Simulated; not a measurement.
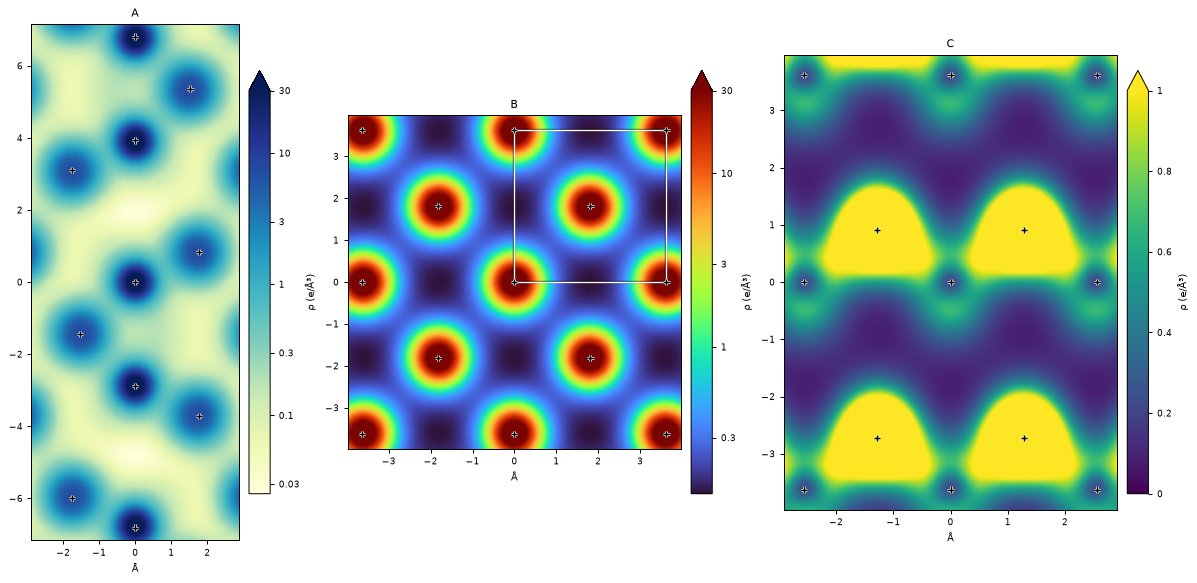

The valence pseudo-density of 3 systems, each on a plane through atoms (crosses mark nuclei in the plane).

Level of theory: DFT PBE, scalar-relativistic, plane waves, PAW.

System 1: Cu, the (010) plane of the conventional cell. Space group Fm-3m; a cell that goes back to a database of computed crystals (as listed there, or changed since), not necessarily the ambient phase; computed without spin polarisation.

```
Cu
1.0
     3.62980    0.00000    0.00000
     0.00000    3.62980    0.00000
     0.00000    0.00000    3.62980
Cu
4
Direct
  0.00000 0.00000 0.00000
  0.50000 0.50000 0.00000
  0.50000 0.00000 0.50000
  0.00000 0.50000 0.50000
```

System 2: Ga2O3, the (100) plane of the conventional cell. Space group R-3c; a cell that goes back to a database of computed crystals (as listed there, or changed since), not necessarily the ambient phase.

System 3: BN, the (11̄0) plane of the calculation cell. Space group F-43m.

```yaml
crystal:
  lattice:
    - [0.00000, 3.62465, -3.62465]
    - [3.62465, 3.62465, 0.00000]
    - [3.62465, 0.00000, -3.62465]
  atoms:
    - { symbol: B, position: [0.00000, 0.00000, 0.50000] }
    - { symbol: B, position: [0.00000, 0.50000, 0.50000] }
    - { symbol: B, position: [0.50000, 0.00000, 0.50000] }
    - { symbol: B, position: [0.50000, 0.50000, 0.50000] }
    - { symbol: B, position: [0.00000, 0.00000, 0.00000] }
    - { symbol: B, position: [0.00000, 0.50000, 0.00000] }
    - { symbol: B, position: [0.50000, 0.00000, 0.00000] }
    - { symbol: B, position: [0.50000, 0.50000, 0.00000] }
    - { symbol: N, position: [0.12500, 0.12500, 0.12500] }
    - { symbol: N, position: [0.12500, 0.62500, 0.12500] }
    - { symbol: N, position: [0.62500, 0.12500, 0.12500] }
    - { symbol: N, position: [0.62500, 0.62500, 0.12500] }
    - { symbol: N, position: [0.12500, 0.12500, 0.62500] }
    - { symbol: N, position: [0.12500, 0.62500, 0.62500] }
    - { symbol: N, position: [0.62500, 0.12500, 0.62500] }
    - { symbol: N, position: [0.62500, 0.62500, 0.62500] }
```

Q: Which map belongs to which system?

A: Panel A is system 2, Ga2O3: the plane holds Ga and O. Ga–O (1.95 Å): ρ is about 0.66 e/Å³ halfway. Panel B is system 1, Cu: the plane holds Cu. Cu–Cu (2.57 Å): the density is about 0.26 e/Å³ at the midpoint. Panel C is system 3, BN: the plane holds B and N. B–N (1.57 Å): the density is about 1.4 e/Å³ at the midpoint.

Wall-clock times: PBE cell relaxation, 1.5 s on 8 threads of AMD EPYC 9R45 (Zen 5); PBE single point (2 runs, 10 to 16 atoms), 0.87 to 5.6 s each on 4 to 8 threads of Arm Neoverse V1. Launch command of the longest: `dft run input.yaml --threads 8 --pin off --max-ram 20480MiB --backend cpu --events-out ev --progress --plain --runs-dir out`. Each time covers all that its run computed. The hosts were shared, and the program was a development build.
